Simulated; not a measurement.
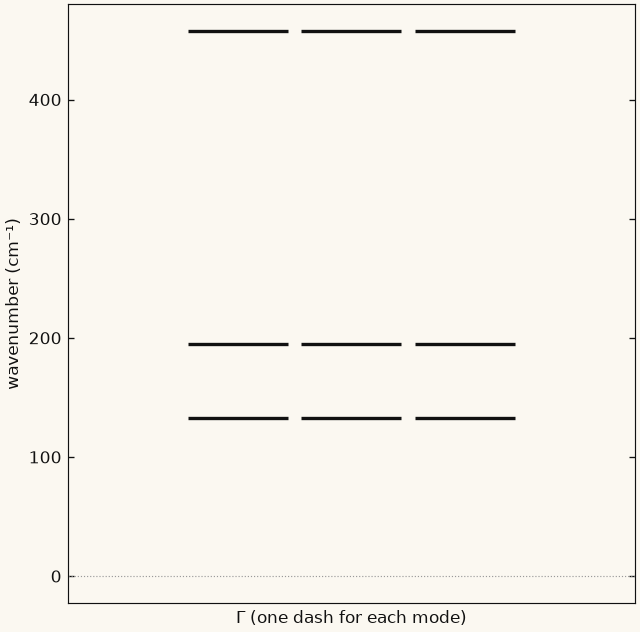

The plot gives the computed zone-centre optical phonon frequencies (the three acoustic modes are left out).

Computed with an electronic-structure code: harmonic phonon frequencies at the zone centre with atoms at rest in the given cell, without the long-range term of polar modes, the three translations left out, imaginary frequencies are negative; plane waves with PAW datasets, Γ-centred k mesh. Level: LDA, no spin polarisation.

Question: For which of these solids was it computed?
A. TiRh₃, Pm-3m (No. 221), 13.4 Å³/atom
B. LiGa, Fd-3m (No. 227), 13.9 Å³/atom
C. ScF₃, Pm-3m (No. 221), 16.0 Å³/atom

Answer: C, ScF₃: modes from 132.5 to 457.2 cm⁻¹. The others give: LiGa, modes from 182.4 to 374.1 cm⁻¹; TiRh₃, modes from 173.8 to 230.9 cm⁻¹.

For LiGa, limits of the calculation: metal sensitive to the k mesh.

For TiRh₃, limits of the calculation: metal sensitive to the k mesh.

Time and hardware: 3 timed runs behind this (LDA phonon) took 55 s to 4.8 min of wall time each, on one thread of Arm Neoverse V1 or Arm Neoverse V2. The hosts were shared with other jobs. The program was a development build.
